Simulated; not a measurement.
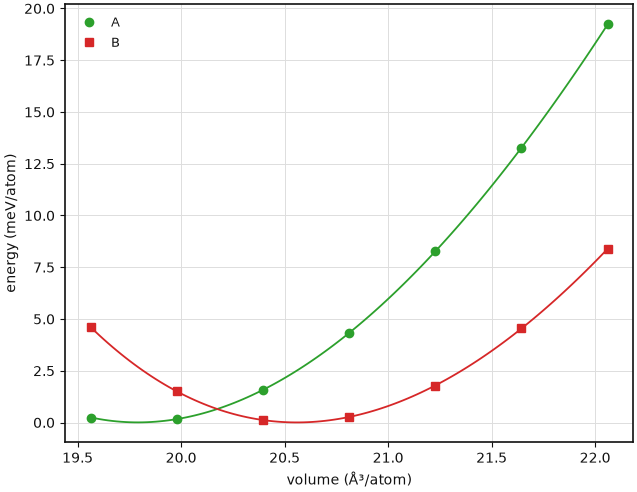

The figure compares two calculations of the energy against volume, each curve from its own zero. The first is for LiBr, space group Fm-3m (No. 225).

The cell holds 2 atoms.

Computed with an electronic-structure code: all-electron LAPW DFT, no spin polarisation; energies at scaled volumes of the given cell, shape and fractions fixed, counted from the fit's minimum, third-order Birch-Murnaghan fit. Level: PBEsol.

- k mesh: 8×8×8
- occupations: Fermi–Dirac
- smearing width: 0.05 eV
- potentials: all electron LAPW, scalar relativistic
- program settings: basis error eV/atom 0.001

In the second, the level changes from PBEsol to r2SCAN. The second calculation uses k mesh 8×8×8.

Q: Which of A and B is the second calculation, and what did the change do?

A: B. The equilibrium volume rises from 19.79 to 20.56 Å³/atom (+3.9 %) and the bulk modulus falls from 28.8 to 27.9 GPa (−3.1 %).

V0 and the bulk modulus come from third-order Birch–Murnaghan fits.

Wall times with 2 atoms in the input: PBEsol equation of state, 15 s; r2SCAN equation of state, 21 s. They ran on one thread of Intel Xeon Platinum 8488C (Sapphire Rapids). This isn't a like-for-like benchmark. The hosts were shared, and the program was a development build.
